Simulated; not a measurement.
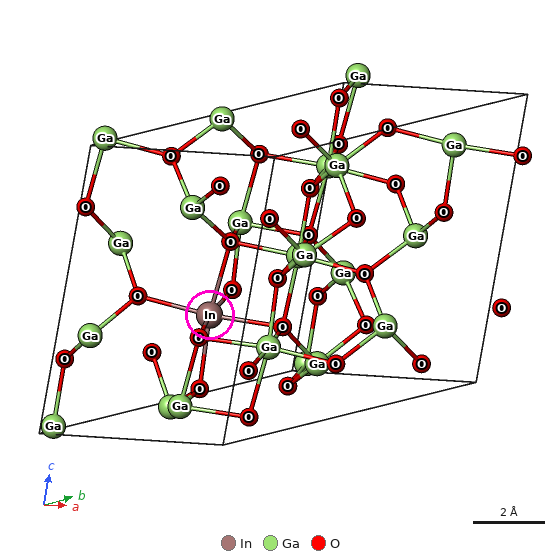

Ball-and-stick representation of a periodic structure, projected from a general direction. Lines trace the edges of the supercell. The host is Ga$_{2}$O$_{3}$, in a cell of 40 sites, and the cell is neutral. A ring marks the defect's site.

> What kind of defect was put in?

Indium on a gallium site (a substitutional impurity). It is bonded to six O in a distorted octahedral arrangement at about 2.1 to 2.2 Å.

The atoms were relaxed in the host's cell with DFT PBE, scalar-relativistic, plane waves, PAW.

Run time: the PBE relaxation behind this (40 atoms in its input) needed 87 s of wall time on 8 threads of Arm Neoverse V1, with a peak memory of 2.1 GiB. The machine was shared, so the time is rough. The program was a development build.
